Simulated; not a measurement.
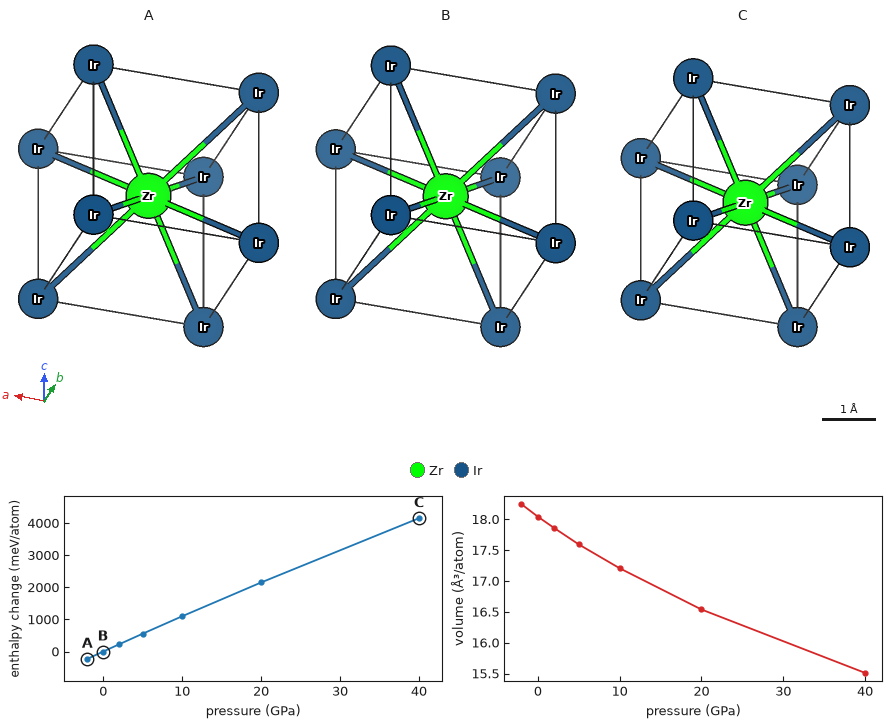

Members of a series of calculations on solid ZrIr (set up in Pm-3m), marked on the first curve. The picture is a ball-and-stick view of the cell of the calculation, seen from a free direction.

The calculation used an electronic-structure code, DFT PBE, scalar-relativistic, plane waves, PAW. Settings: plane-wave cutoff 420 eV; occupations gaussian; smearing width 0.1 eV; no spin polarisation. The k-mesh is chosen for each cell (12×12×12, 14×14×14).

Describe the series.

The structure is relaxed at several pressures. A (pressure −2.0 GPa): enthalpy change −226 meV/atom, volume 18.24 Å³ per atom. B (pressure 0.0 GPa): enthalpy change 0.0 meV/atom, volume 18.04 Å³ per atom. C (pressure 40.0 GPa): enthalpy change 4151 meV/atom, volume 15.51 Å³ per atom. The rest compares A with C. The drawn cell changes as follows: a = b = c 3.317 → 3.142 Å (−5.3 %); the volume changes by −15.0 %. Some distances before and after: Ir–Zr 2.872 → 2.721 Å.

Timing: 7 of the runs behind this (inputs of 2 atoms) needed 5.8 to 15 s of wall time each (median 12 s), on one thread of Arm Neoverse V2 (where recorded). Among them: PBE cell relaxation, 13 s. Some hosts were shared, and the program was a development build.
